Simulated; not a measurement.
The coordinates of a crystal:

```yaml
crystal:
  lattice:
    - [3.05857, 0.00000, 0.00000]
    - [0.00000, 5.09761, 0.00000]
    - [0.00000, 0.00000, 4.56777]
  atoms:
    - { symbol: Ti, position: [0.50000, 0.17340, 0.75000] }
    - { symbol: Ti, position: [0.50000, 0.82660, 0.25000] }
    - { symbol: Ti, position: [0.00000, 0.67340, 0.75000] }
    - { symbol: Ti, position: [0.00000, 0.32660, 0.25000] }
```

> Summarise the structure in words.

The element is titanium. Symmetry: Cmcm (No. 63), base-centred orthorhombic lattice. The cell holds four atoms. Ti bonds to twelve Ti in a distorted anticuboctahedral arrangement at 2.86 to 3.06 Å. The bonds build a three-dimensional framework.

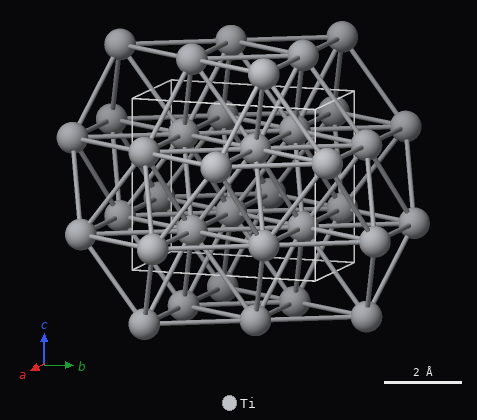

Ball-and-stick representation of a periodic structure, projected slightly off an axis. The lines enclose the conventional unit cell; boundary atoms appear with their images. Bonds that leave the box are completed with the atoms at their other ends.

Origin of the cell: a structure as deposited in the Crystallography Open Database. The cell was then strained or its atoms displaced on purpose. It went into a calculation with the program.

Run time: a run of the PBE single point behind this (10 atoms in its input) took 16 s of wall time on 8 threads of Arm Neoverse V1, with a peak memory of 1.4 GiB. The command was `dft run input.yaml --threads 8 --pin off --max-ram 20480MiB --backend cpu --events-out ev --progress --plain --runs-dir out`. The host was shared with other jobs. The program was a development build.
